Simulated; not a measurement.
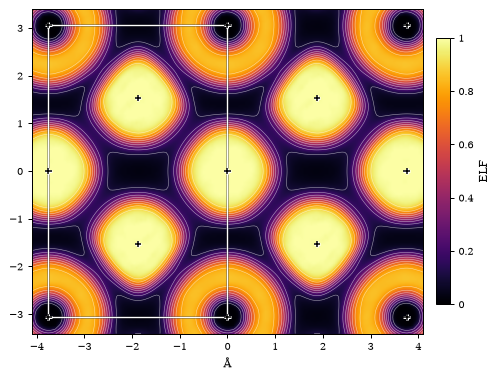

The ELF on a plane through atoms (crosses mark nuclei in the plane).

Computed with DFT r2SCAN, plane waves, PAW.

Candidates:
A. LaH3, a = 3.75 Å, b = 3.75 Å, c = 6.11 Å, α = 90.00°, β = 90.00°, γ = 90.00°. Space group I4/mmm; a structure from a database of computed crystals, not necessarily the ambient phase.
B. LaTe, a = 6.44 Å, b = 6.44 Å, c = 6.44 Å, α = 90.00°, β = 90.00°, γ = 90.00°. Space group Fm-3m; computed without spin polarisation.

Which system is this?

Answer. Candidate A: LaH3 on the (100) plane of the conventional cell, which holds La and H. La–H (2.42 Å): the ELF climbs to about 1 towards the hydrogen (a hydride-like H with a filled shell, bound largely ionically).

Cost: of two timed runs behind this (inputs of 2 to 4 atoms), the shorter took 6.6 s of wall time and the longer 10 s, on one thread of Arm Neoverse V1. The hosts were shared with other jobs. The program was a development build.
